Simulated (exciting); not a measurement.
**A series of single points on YS**

System: YS (Fm-3m, 2 atoms in the cell).
Method: Kohn-Sham DFT of a periodic cell, PBEsol, all-electron LAPW+lo, shipped species files, no spin polarisation (exciting sodium).

The 7 runs differ only in the geometry, by an even scaling of the cell at fixed fractional positions. The structure derives from an entry of the Crystallography Open Database.

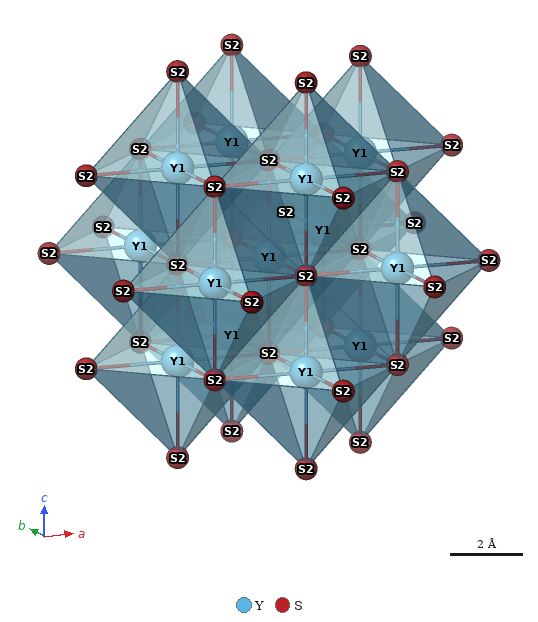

Figure 1. The structure of run 4 (polyhedral view of the cell 4 times as large as that of the calculation, set on its symmetry axes, seen slightly off an axis; polyhedra are completed across the faces of the cell; atoms are numbered from 1 in the order of the input). An atom can appear more than once, as a periodic image.

**Input of run 4**
```
<input>
  <title>YS</title>
  <structure speciespath="./" tshift="false">
    <crystal scale="1">
      <basevect>0.000000000000 5.184747081829 5.184747081829</basevect>
      <basevect>5.184747081829 0.000000000000 5.184747081829</basevect>
      <basevect>5.184747081829 5.184747081829 0.000000000000</basevect>
    </crystal>
    <species speciesfile="Y.xml" rmt="2.3">
      <atom coord="0.500000000000 0.500000000000 0.500000000000"/>
    </species>
    <species speciesfile="S.xml" rmt="1.9">
      <atom coord="0.000000000000 0.000000000000 0.000000000000"/>
    </species>
  </structure>
  <groundstate do="fromscratch" ngridk="8 8 8" rgkmax="7.5" gmaxvr="14" lmaxapw="10" lmaxmat="10" lmaxvr="8" xctype="GGA_PBE_SOL" stype="Fermi Dirac" swidth="0.00183747" nempty="14" ValenceRelativity="iora*" epsengy="1e-05" epspot="1e-05" maxscl="60" tforce="true" outputlevel="normal"/>
</input>
```

Command:
```bash
OMP_NUM_THREADS=1 exciting_smp
```

Lattice vectors (Å) and fractional positions of run 4:
```
   0.000000    2.743650    2.743650
   2.743650    0.000000    2.743650
   2.743650    2.743650    0.000000
Y   0.500000  0.500000  0.500000
S   0.000000  0.000000  0.000000
```

Run 2 has the same physical settings and fractional positions; its lattice vectors (Å) are:
```
   0.000000    2.706569    2.706569
   2.706569    0.000000    2.706569
   2.706569    2.706569    0.000000
```

**Results, with one run withheld**

```csv
run,volume per atom (Å³),"free energy per atom, from the lowest run given (meV)"
1,19.414,15.48
2,19.827,?
3,20.240,0.00
4,20.653,1.00
5,21.066,7.03
6,21.479,17.55
7,21.892,32.21
```

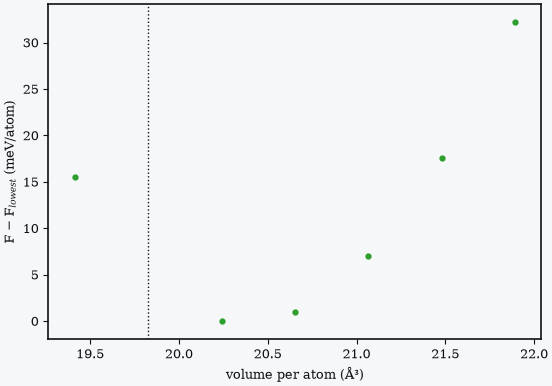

Figure 2. Free energy per atom of the runs given; the dotted line marks run 2.

Estimate the energy of run 2 from the others.

A cubic polynomial in V^(−2/3) (the Birch–Murnaghan form), fitted to the 6 runs given, misses them by at most 0.02 meV per atom. With x = V^(−2/3) − 0.13237 Å⁻², it reads F = 2.1415 − 2808 x + 8.2042e+05 x² + 7.3586e+05 x³ (meV per atom). At run 2 it gives 4.63 meV per atom, and the run itself gives 4.71. The fit has its minimum at 20.369 Å³ per atom, where V d²F/dV² gives 104 GPa: the bulk modulus at this level, since symmetry fixes the shape and the positions.

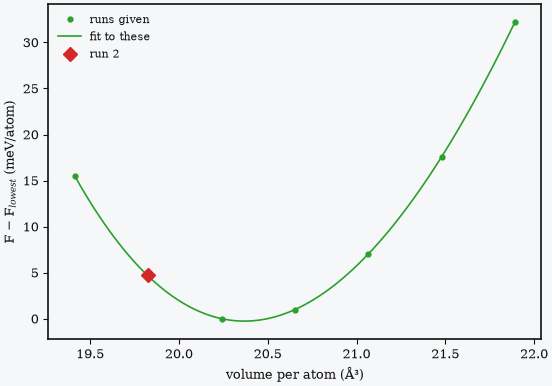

Figure 3. The fit and the withheld run.

**Some lines of the output (run 2)**
```
[...]
 Absolute change in total energy   (target) :  0.192790E-03  ( 0.100000E-04)
 Total energy                               :     -3782.46917400
 Fermi energy                               :         0.38011542
 DOS at Fermi energy (states/Ha/cell)       :        30.43810292
 Absolute change in total energy   (target) :  0.238676E-04  ( 0.100000E-04)
 Total energy                               :     -3782.46916768
 Fermi energy                               :         0.38011543
 DOS at Fermi energy (states/Ha/cell)       :        30.43809436
 Absolute change in total energy   (target) :  0.632407E-05  ( 0.100000E-04)
 Total energy                               :     -3782.46916748
 DOS at Fermi energy (states/Ha/cell)       :        30.43809583
 Absolute change in total energy   (target) :  0.197500E-06  ( 0.100000E-04)
 Total energy                               :     -3782.46916811
 DOS at Fermi energy (states/Ha/cell)       :        30.43809655
```

Notes: The cell holds an odd number of electrons but the run has no spin polarisation.

Wall times with 2 atoms in the input: PBEsol equation of state (6 runs), 46 to 59 s each; PBEsol single point, 54 s. They ran on one thread of Arm Neoverse V2. Each time covers all that its run computed. The hosts were shared, so the times are rough.
